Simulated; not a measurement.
A series of calculations on AlNi

Part 1: Relaxation

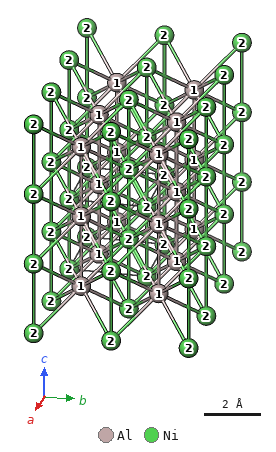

Starting structure of solid AlNi (set up in P4/mmm). A ball-and-stick model of the cell of the calculation, repeated 3 × 2 × 3 with one cell outlined, seen from a free direction.

Case: uniaxial strain along c of -3.0 %; a, b and atoms relaxed.

These are results of an electronic-structure code, DFT PBEsol, scalar-relativistic, plane waves, PAW, not measurements.

Input file:
```yaml
crystal:
  lattice:
    - [2.8838188189, 0.0, 0.0]
    - [0.0, 2.8838188189, 0.0]
    - [0.0, 0.0, 2.7764806495]
  atoms:
    - { symbol: Al, position: [0.5, 0.5, 0.5] }
    - { symbol: Ni, position: [0.0, 0.0, 0.0] }
basis:
  ecutwfc: 420
kpoints:
  mp_grid: { grid: [18, 18, 18] }
hamiltonian:
  xc: pbesol
scf:
  occupations: { method: gaussian, width: 0.1 }
output:
  forces: true
  stress: true
  eigenvalues: true
  write_density: true
  write_potential: true
  elf: true
  volumetric_format: npy
relax:
  adjacent_minimum: "off"
  f_tol: 0.008
  max_steps: 40
  cell: { stress_tol: 0.015, fix: [c, angles] }
```

Run as
```bash
dft run input.yaml --threads 1 --pin off --max-ram 2560MiB --backend cpu --events-out ev --progress --plain --runs-dir out
```

> What does the optimiser find from here?

The atoms keep their places relative to the cell (all moves are under 0.005 Å). Cell: a = b 2.884 → 2.896 Å (+0.4 %), c unchanged at 2.776 Å. Volume +0.8 %. Among the contacts that change: Al1–Ni2 2.467 → 2.474 Å. The space group stays P4/mmm (No. 123). The energy falls by 0.5 meV per atom in 3 accepted moves (5 points after the start). All forces vanish by symmetry, so only the cell relaxes. The pressure goes from 2.86 to 1.38 GPa. At 2 points the geometry stayed and the basis and grid were re-selected for the new cell (energy shift of less than 0.05 meV per atom at most each time).

Part 2: Relaxation

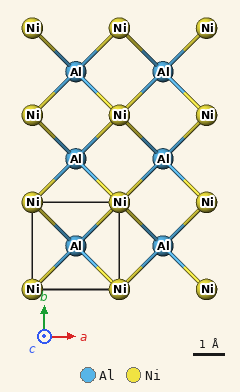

Solid AlNi (set up in P4/mmm), before the relaxation. Style: ball-and-stick. Shown: the cell of the calculation, repeated 2 × 3 × 1 with one cell outlined, along the c axis.

Case: uniaxial strain along c of -4.5 %; a, b and atoms relaxed.

Method: DFT PBEsol, scalar-relativistic, plane waves, PAW.

The input:
```yaml
crystal:
  lattice:
    - [2.8945526359, 0.0, 0.0]
    - [0.0, 2.8945526359, 0.0]
    - [0.0, 0.0, 2.7335453817]
  atoms:
    - { symbol: Al, position: [0.5, 0.5, 0.5] }
    - { symbol: Ni, position: [0.0, 0.0, 0.0] }
basis:
  ecutwfc: 420
kpoints:
  mp_grid: { grid: [18, 18, 18] }
hamiltonian:
  xc: pbesol
scf:
  occupations: { method: gaussian, width: 0.1 }
output:
  forces: true
  stress: true
  eigenvalues: true
relax:
  adjacent_minimum: "off"
  f_tol: 0.008
  max_steps: 40
  cell: { stress_tol: 0.015, fix: [c, angles] }
```

Command:
```bash
dft run input.yaml --threads 1 --pin off --max-ram 2560MiB --backend cpu --events-out ev --progress --plain --runs-dir out
```

Q: Where does the relaxation end?

A: Over 3 accepted moves (4 points after the start) the energy falls by 2.3 meV per cell of the calculation. All forces vanish by symmetry, so only the cell relaxes. Pressure: 4.55 GPa at the start and 2.18 GPa at the end. The SCF was repeated once at an unchanged geometry on a basis and grid sized afresh for the cell, which shifted the energy by 0.1 meV per cell of the calculation at most. No atom moves by more than 0.005 Å relative to the cell. Cell: a = b 2.895 → 2.913 Å (+0.6 %), c unchanged at 2.734 Å. Volume +1.3 %. Some distances before and after: Al1–Ni2 2.461 → 2.472 Å. The space group stays P4/mmm (No. 123).

Step by step:

| step | E − E(0), meV/atom | pressure, GPa | volume, Å³/atom | note |
| --- | --- | --- | --- | --- |
| 0 | 0.00 | 4.55 | 11.451 |  |
| 1 | -0.87 | 3.27 | 11.530 |  |
| 2 | -1.10 | 2.20 | 11.599 |  |
| 3 | -1.10 | 2.17 | 11.601 |  |
| 4 | -1.16 | 2.18 | 11.601 | same geometry, new basis |

Part 3: A change

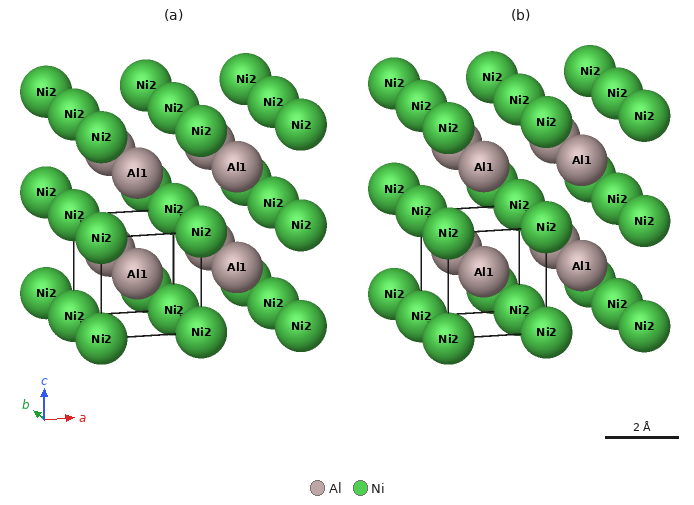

Left: crystalline AlNi (set up in Pm-3m). Right: the same structure after one change, at the same scale. Style: spheres-only. Shown: the cell of the calculation, repeated 2 × 2 × 2 with one cell outlined, slightly off an axis.

All numbers below come from DFT PBEsol, scalar-relativistic, plane waves, PAW. (plane-wave cutoff 420 eV; k-point mesh 18 × 18 × 18; occupations gaussian; smearing width 0.1 eV; no spin polarisation)

> What distinguishes the right structure from the left one?

Uniaxial strain along c, +4.5 %, is applied. The a and b axes and the atoms are relaxed.

> How do the computed properties respond?

The volume changes by +0.8 %, with a = b 2.862 → 2.812 Å (−1.8 %), c 2.862 → 2.991 Å (+4.5 %). The atoms keep their places relative to the cell (all moves are under 0.005 Å). Some distances before and after: Al–Al 2.862 → 2.812 to 2.991 Å, Ni–Ni 2.862 → 2.812 to 2.991 Å, Al–Ni 2.479 → 2.488 Å. The space group (tolerance 0.01 Å) goes from Pm-3m (No. 221) to P4/mmm (No. 123). It costs 6.4 meV per atom. The pressure goes from 0.0 to −1.3 GPa. The principal stresses (compression positive) are −3.8 GPa along c and none across it.

Part 4: Series

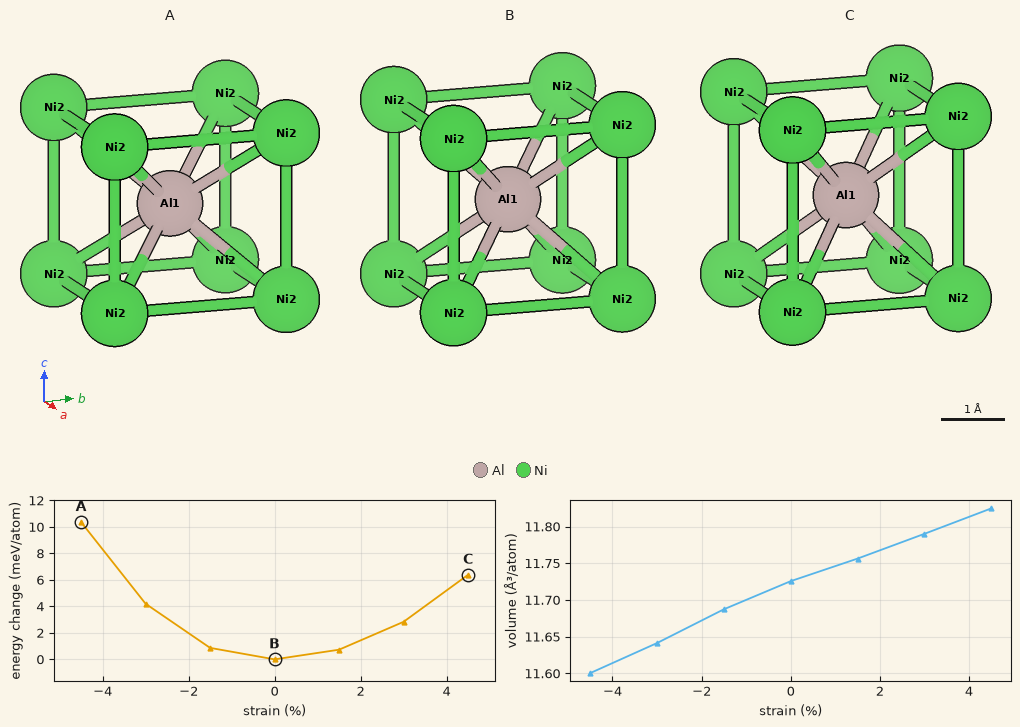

Members of a series of calculations on solid AlNi (set up in Pm-3m), marked on the first curve. The picture is a ball-and-stick view of the cell of the calculation, seen slightly off an axis.

Theory: DFT PBEsol, scalar-relativistic, plane waves, PAW. Set-up: plane-wave cutoff 420 eV; k-point mesh 18 × 18 × 18; occupations gaussian; smearing width 0.1 eV; no spin polarisation.

Q: Describe the series.

A: Uniaxial strain along c; a, b and atoms relaxed. A (strain −4.5 %): energy change 10.4 meV/atom, volume 11.60 Å³ per atom. B (strain 0.0 %): energy change 0.0 meV/atom, volume 11.73 Å³ per atom. C (strain 4.5 %): energy change 6.4 meV/atom, volume 11.82 Å³ per atom. The rest compares A with C. Cell: a = b 2.913 → 2.812 Å (−3.5 %), c 2.734 → 2.991 Å (+9.4 %). Volume +1.9 %. Near-neighbour distances before and after: Al–Al 2.734 → 2.991 Å, Ni–Ni 2.734 → 2.991 Å, Al–Al 2.913 → 2.812 Å.

Wall times with 2 atoms in the input, where recorded: PBEsol single point, 3.2 s on one thread of Arm Neoverse V2; PBEsol cell relaxation (6 runs), 23 to 37 s each on one thread of Intel Xeon 6975P-C (Granite Rapids). The times give a sense of scale, and aren't a controlled comparison. The hosts were shared, and the program was a development build.
